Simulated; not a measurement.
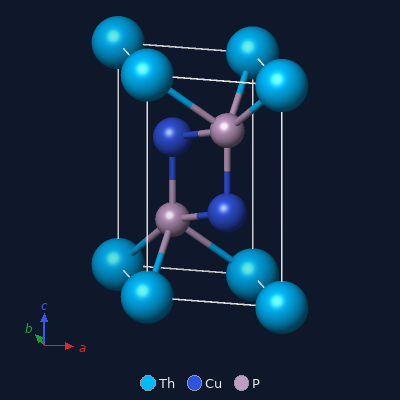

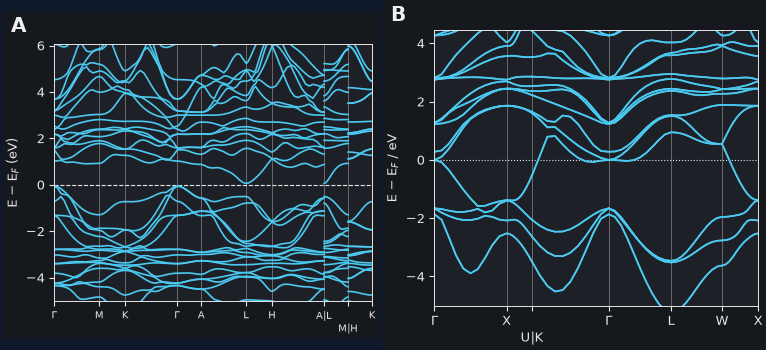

The first picture shows a structure, the second two computed band structures of different materials (energies from the Fermi level, put mid-gap where there is a gap). The structure was calculated with DFT PBE, scalar-relativistic, plane waves, PAW, no spin polarisation.

**Which plot belongs to the structure shown?**

A. The structure is ThCu₂P₂, space group P-3m1, 5 atoms in the cell, ThCu2P2 type, and the calculation gives a gap of 0.1 eV. The other plot: B is ThP, space group Fm-3m (No. 225), 2 atoms in the cell, rocksalt type (PBE+SOC, metal).

Of two timed runs behind this, the shorter needed 21 s of wall time and the longer 38 s, on 4 threads of Arm Neoverse N1 or Arm Neoverse V2. Shared hosts; development build.
